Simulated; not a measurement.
System: rocksalt BaTe, space group Fm-3m, 2 atoms in the primitive cell, relaxed with r2SCAN; cubic a = 7.065 Å. Starting point: PBE, built-in PAW set, no spin polarisation, no spin-orbit coupling, 4×4×4 k mesh, 420 eV cutoff, fixed occupations. Many-body step: G0W0 with empty bands 653, screening cutoff 220 eV and frequency treatment contour deformation.

In PBE the smallest gap over these k points is 1.65 eV, with direct gaps of 2.00 eV at X, 2.87 eV at Γ and 4.39 eV at W.

**What does G0W0 give?**

Over the k points that were corrected, the smallest gap goes from 1.65 eV in PBE (Γ to X) to 2.72 eV in G0W0 (Γ to X), a change of +1.07 eV (+65 %). Counted from the valence top, the lowest empty level moves by +1.07 eV at X, +1.06 eV at Γ and +1.20 eV at W; over the 6 points that were corrected the shifts run from +1.06 to +1.20 eV: a spread of 0.14 eV on a mean of 1.11 eV, so one scissor shift describes this level well. The quasiparticle weight (renormalisation factor) lies between 0.74 and 0.79 for the top filled and first empty levels.

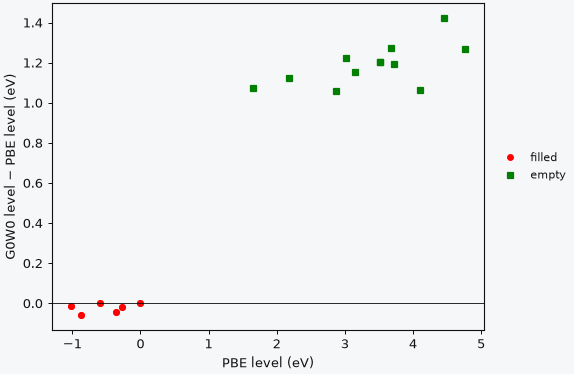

Change of each level from PBE to G0W0 against its PBE energy, both sets counted from their own valence top.

| k point | PBE direct gap (eV) | G0W0 direct gap (eV) |
| --- | --- | --- |
| X | 2.00 | 3.12 |
| Γ | 2.87 | 3.93 |
| W | 4.39 | 5.65 |

Spin-orbit coupling is left out, which matters for Ba and Te. The k mesh is thin for GW. Bands, cutoffs and mesh are finite, so these values aren't at the basis limit.

Cost: the run behind this (2 atoms in its input) took 12 min (wall time) on 2 threads (processor not recorded). The command was `dft run input.yaml --threads 2 --pin off --max-ram 2211MiB --backend cpu --events-out ev --progress --plain --runs-dir out`. The program was a development build.
